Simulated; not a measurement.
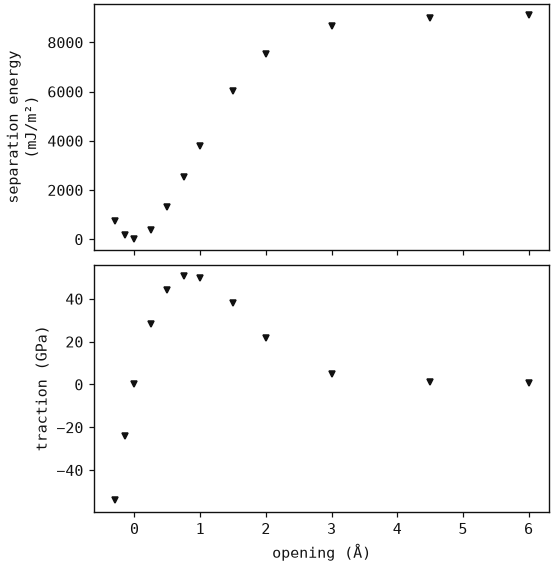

Separation energy and traction against opening for Ta₂O₅, space group Pmmm (No. 47).

The energy levels off at about 9110 mJ/m², the work of separating the two rigid halves, or 4560 mJ/m² for each new face on average. The energy rises on both sides of the starting structure, which is therefore the lowest of these points. The separation energy is 748.0 mJ/m² at opening −0.30 Å and 9111.1 mJ/m² at 6.00 Å; the lowest computed point is at opening 0.00 Å (0.0 mJ/m²), and no other minimum shows. The traction goes from −54 GPa at opening −0.30 Å to 0 GPa at 6.00 Å, not monotonically, with a high of 51 GPa at 0.75 Å. The greatest sampled traction is 50.6 GPa.

Method: rigid opening of a crystal across a plane by lengthening cell vector c along the normal, one cut a cell, unrelaxed, by plane-wave density functional theory with PAW datasets, free energies less that of the undisturbed cell; scalar-relativistic. Level: r2SCAN, no spin polarisation.

- wave cutoff: 500 eV
- k mesh: 7×7×2
- occupations: Gaussian
- smearing width: 0.05 eV
- k shift: (0, 0, 0) (mesh steps)
- start: relaxed
- height of the cut: 0 (fraction of cell vector c)

Starting cell:
```yaml
crystal:
  lattice:
    - [-3.66565, 0.00000, 0.00000]
    - [0.00000, -3.85735, 0.00000]
    - [0.00000, 0.00000, 12.91238]
  atoms:
    - { symbol: Ta, position: [0.50000, 0.00000, 0.04490] }
    - { symbol: Ta, position: [0.50000, 0.00000, 0.54490] }
    - { symbol: Ta, position: [0.00000, 0.00000, 0.79490] }
    - { symbol: Ta, position: [0.00000, 0.00000, 0.29490] }
    - { symbol: O, position: [0.50000, 0.50000, 0.04490] }
    - { symbol: O, position: [0.50000, 0.50000, 0.54490] }
    - { symbol: O, position: [0.00000, 0.00000, 0.13473] }
    - { symbol: O, position: [0.00000, 0.00000, 0.63473] }
    - { symbol: O, position: [0.00000, 0.50000, 0.79490] }
    - { symbol: O, position: [0.00000, 0.50000, 0.29490] }
    - { symbol: O, position: [0.50000, 0.00000, 0.79490] }
    - { symbol: O, position: [0.50000, 0.00000, 0.29490] }
    - { symbol: O, position: [0.00000, 0.00000, 0.95507] }
    - { symbol: O, position: [0.00000, 0.00000, 0.45507] }
```

Keep in mind: gap closes along the scan on a mesh chosen for the insulator; odd k mesh can miss points on the zone edge.

Timing: 12 of the runs behind this (r2SCAN single point; inputs of 14 atoms) took 19 to 95 s of wall time each (median 37 s), on 2 threads of virtual AMD Turin (Zen 5). Launch command: `dft run input.yaml --threads 2 --pin off --max-ram 5120MiB --backend cpu --events-out ev --progress --plain --runs-dir out`. The hosts were shared with other jobs. The program was a development build.
